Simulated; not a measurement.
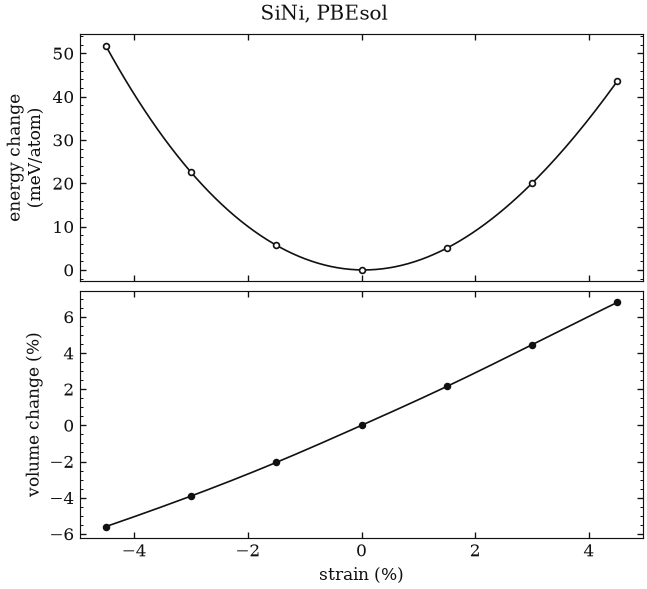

Caption: Energy change and volume change against strain for SiNi, space group Pmmn (No. 59).

The energy rises on both sides of the starting structure, which is therefore the lowest of these points. The energy change is 51.76 meV/atom at strain −4.5 % and 43.59 meV/atom at 4.5 %; the lowest computed point is at strain 0.0 % (0.00 meV/atom). The volume change rises from −5.60 % at strain −4.5 % to 6.80 % at 4.5 %. The solid is metallic at every point.

Computed with an electronic-structure code: energy, stress and cell of a relaxed crystal along a series of strains, atoms and what the cell freedom names relaxed within the symmetry; plane waves with PAW datasets, Γ-centred k mesh; energies extrapolated to zero smearing. Level: PBEsol, no spin polarisation.

wave cutoff 420 eV; k mesh 18×16×12; occupations Gaussian; smearing width 0.1 eV; strain kind biaxial in the ab plane; cell freedom length and tilt of c free.

Cell as given: a = 2.995 Å, b = 3.235 Å, c = 4.672 Å, α = 90.00°, β = 90.00°, γ = 90.00°; 4 atoms.

Caveats: given cell holds a small stress on this mesh; no spin polarisation, a magnetic state may lie lower.

Wall times with 4 atoms in the input: PBEsol single point, 32 s; PBEsol cell relaxation (6 runs), 2.4 to 4.9 min each. They ran on one thread of Arm Neoverse V2. This isn't a like-for-like benchmark. The hosts were shared with other jobs. The program was a development build.
